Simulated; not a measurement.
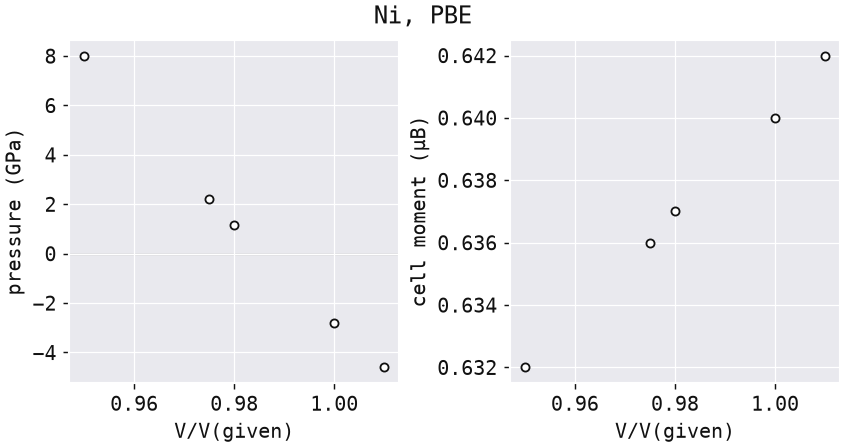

Pressure and cell moment against V/V(given) for Ni, space group Fm-3m (No. 225).

V(given) is 11.05 Å³/atom.

The pressure falls from 8.0 GPa at V/V(given) 0.950 to −4.6 GPa at 1.010, and changes sign near 0.986. The cell moment rises from 0.632 μB at V/V(given) 0.950 to 0.642 μB at 1.010. The volume at zero pressure from a fit of the pressures is 10.9 Å³/atom. The bulk modulus from that fit is 200 GPa.

Method: periodic Kohn-Sham DFT of a crystal at fixed atoms, scaled to the stated factor times the given cell; pressure positive in compression. Level: PBE, collinear spin. The state reached is ferromagnetic.

- method: frozen-core PAW
- relativity: scalar
- k mesh: 20×20×20
- occupations: Fermi–Dirac
- smearing width: 0.05 eV
- wave cutoff: 420 eV
- PAW set: soft_2

Structure:
```cif
data_structure
_symmetry_space_group_name_H-M 'P 1'
_symmetry_Int_Tables_number 1
_cell_length_a 2.5003
_cell_length_b 2.5003
_cell_length_c 2.5003
_cell_angle_alpha 60.000
_cell_angle_beta 60.000
_cell_angle_gamma 60.000
_cell_volume 11.05
loop_
_atom_site_label
_atom_site_type_symbol
_atom_site_fract_x
_atom_site_fract_y
_atom_site_fract_z
_atom_site_occupancy
Ni1 Ni 0.00000 0.00000 0.00000 1
```

Limits of the calculation: the moment on Ni can depend on the start.

Run times: 5 timed runs behind this took 7.3 to 25 s of wall time each (median 16 s), on one thread of Arm Neoverse N1 or Arm Neoverse V2. Launch command: `dft run input.yaml --threads 1 --pin off --max-ram 3072MiB --backend cpu --events-out ev --progress --plain --runs-dir out`. The hosts were shared with other jobs. The program was a development build.
